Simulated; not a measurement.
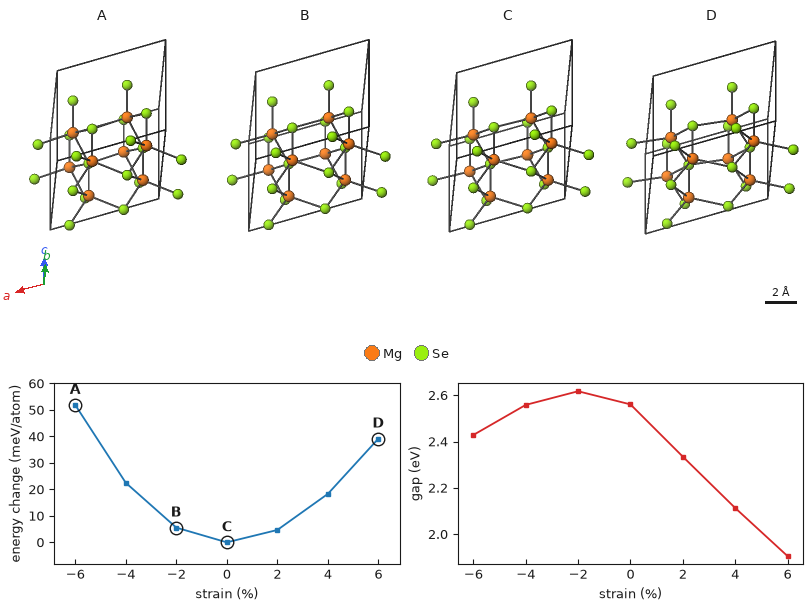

Members of a series of calculations on a crystal of MgSe (set up in P6_3mc), marked on the first curve. The picture is a ball-and-stick view of the cell of the calculation, repeated to show the pattern, seen from a free direction.

Method: DFT PBE, scalar-relativistic, plane waves, PAW. Set-up: plane-wave cutoff 420 eV; k-point mesh 6 × 6 × 4; occupations gaussian; smearing width 0.02 eV; no spin polarisation.

Question: Describe the series.

Answer: Biaxial strain in the a–b plane, c and atoms relaxed. A (strain −6.0 %): energy change 51.9 meV/atom, volume 24.99 Å³ per atom, gap 2.43 eV. B (strain −2.0 %): energy change 5.6 meV/atom, volume 26.32 Å³ per atom, gap 2.62 eV. C (strain 0.0 %): energy change 0.0 meV/atom, volume 26.92 Å³ per atom, gap 2.56 eV. D (strain 6.0 %): energy change 39.2 meV/atom, volume 28.20 Å³ per atom, gap 1.91 eV. The rest compares A with D. The drawn cell changes as follows: a = b 8.001 → 9.022 Å (+12.8 %), c 7.214 → 6.400 Å (−11.3 %); the volume changes by +12.8 %. Among the bonded contacts that change: Mg–Se 2.530 → 2.669 Å, Mg–Se 2.575 → 2.615 Å.

Wall time of the runs with 4 atoms in the input, where recorded: PBE single point, 4.7 s on one thread of Intel Xeon Platinum 8375C (Ice Lake); PBE cell relaxation (6 runs), 24 to 40 s each on one thread of Arm Neoverse V2. This isn't a like-for-like benchmark. The hosts were shared, and the program was a development build.
